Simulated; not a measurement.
Ga₁₅GeP₁₆ (cell with a defect)

Input file:

```
crystal:
  lattice:
    - [-5.5051169637, -5.5051169637, 5.5051169637]
    - [5.5051169637, 5.5051169637, 5.5051169637]
    - [-5.5051169637, 5.5051169637, -5.5051169637]
  atoms:
    - { symbol: Ge, position: [0.25, 0.5, 0.25], spin: 0.2 }
    - { symbol: Ga, position: [0.5, 0.5, 0.0] }
    - { symbol: Ga, position: [0.25, 0.75, 0.0] }
    - { symbol: Ga, position: [0.75, 0.5, 0.75] }
    - { symbol: Ga, position: [0.5, 0.75, 0.75] }
    - { symbol: Ga, position: [0.25, 0.0, 0.75] }
    - { symbol: Ga, position: [0.0, 0.5, 0.5] }
    - { symbol: Ga, position: [0.75, 0.75, 0.5] }
    - { symbol: Ga, position: [0.5, 0.0, 0.5] }
    - { symbol: Ga, position: [0.25, 0.25, 0.5] }
    - { symbol: Ga, position: [0.0, 0.75, 0.25] }
    - { symbol: Ga, position: [0.75, 0.0, 0.25] }
    - { symbol: Ga, position: [0.5, 0.25, 0.25] }
    - { symbol: Ga, position: [0.0, 0.0, 0.0] }
    - { symbol: Ga, position: [0.75, 0.25, 0.0] }
    - { symbol: Ga, position: [0.0, 0.25, 0.75] }
    - { symbol: P, position: [0.0, 0.25, 0.0], spin: 0.2 }
    - { symbol: P, position: [0.25, 0.25, 0.75] }
    - { symbol: P, position: [0.0, 0.5, 0.75] }
    - { symbol: P, position: [0.5, 0.25, 0.5] }
    - { symbol: P, position: [0.25, 0.5, 0.5], spin: 0.2 }
    - { symbol: P, position: [0.0, 0.75, 0.5] }
    - { symbol: P, position: [0.75, 0.25, 0.25] }
    - { symbol: P, position: [0.5, 0.5, 0.25], spin: 0.2 }
    - { symbol: P, position: [0.25, 0.75, 0.25], spin: 0.2 }
    - { symbol: P, position: [0.0, 0.0, 0.25] }
    - { symbol: P, position: [0.75, 0.5, 0.0] }
    - { symbol: P, position: [0.5, 0.75, 0.0] }
    - { symbol: P, position: [0.25, 0.0, 0.0] }
    - { symbol: P, position: [0.75, 0.75, 0.75] }
    - { symbol: P, position: [0.5, 0.0, 0.75] }
    - { symbol: P, position: [0.75, 0.0, 0.5] }
  host:
    lattice:
      - [0.0, 2.7525584819, 2.7525584819]
      - [2.7525584819, 0.0, 2.7525584819]
      - [2.7525584819, 2.7525584819, 0.0]
    atoms:
      - { symbol: Ga, position: [0.0, 0.0, 0.0] }
      - { symbol: P, position: [0.25, 0.25, 0.25] }
basis:
  ecutwfc: 420
  xc_grid: 2
kpoints:
  mp_grid: { grid: [2, 2, 2], shift: [0.5, 0.5, 0.5] }
hamiltonian:
  xc: pbe
scf:
  occupations: { method: gaussian, width: 0.02 }
  lower_state_search: "off"
output:
  forces: true
  stress: false
  eigenvalues: true
  populations: true
  charged_corrections:
    defect_position: [0.25, 0.5, 0.25]
    epsilon: [[12.8489, 0.0, 0.0], [0.0, 12.8489, 0.0], [0.0, 0.0, 12.8489]]
  write_density: true
  write_potential: true
  elf: true
  volumetric_format: npy
magnetization:
  spin_polarized: true
relax:
  adjacent_minimum: "off"
  f_tol: 0.03
  max_steps: 40
```

Launched as:

```sh
dft run input.yaml --threads 8 --pin off --max-ram 16384MiB --backend cpu --events-out ev --progress --plain --runs-dir out
```

The fields are those of the run's last geometry, not of the input's.

Spin-polarised.

Computed with an electronic-structure code, DFT PBE, scalar-relativistic, plane waves, PAW.

Question: Predict the valence pseudo-density and electron localisation function between the atoms.

Answer: Ga–P (2.39 Å): the density is about 0.51 e/Å³ at the midpoint; the ELF peaks at about 0.95 in the valence shell of P, 0.7 Å from its nucleus, and is about 0.75 at the midpoint.
Ge–P (2.42 Å): ρ is about 0.51 e/Å³ halfway; the ELF peaks at about 0.90 in the valence shell of P, 0.8 Å from its nucleus, and is about 0.80 at the midpoint.

Question: Does the calculation give a band gap?

Answer: It has no gap at the Fermi level in this calculation.

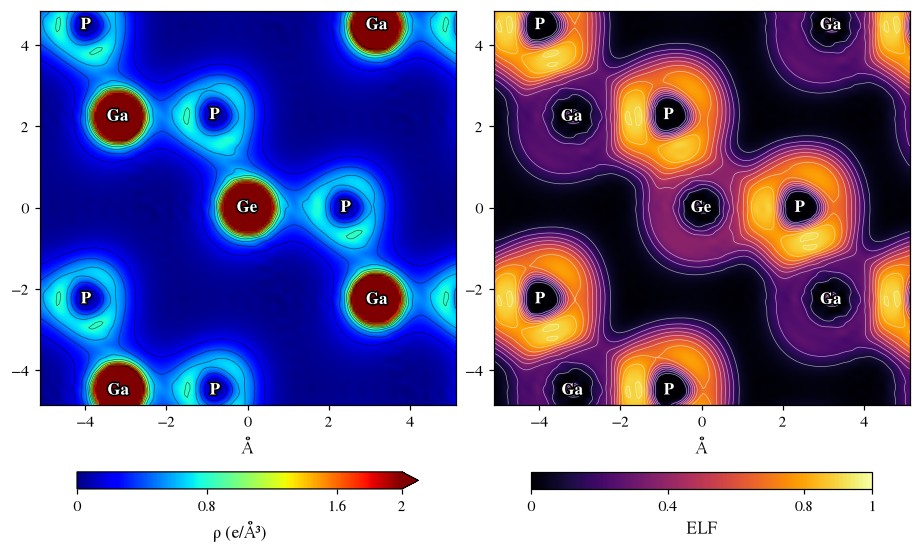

Computed valence pseudo-density and electron localisation function on the (100) plane of the calculation cell, in this order. 

Core electrons are frozen (PAW), and the valence fields are smoothed inside the atomic spheres.

The PBE relaxation behind this (32 atoms in its input) took 47 s on 8 threads of Arm Neoverse V2, with a peak memory of 2.5 GiB. The machine was shared with other jobs. The program was a development build.
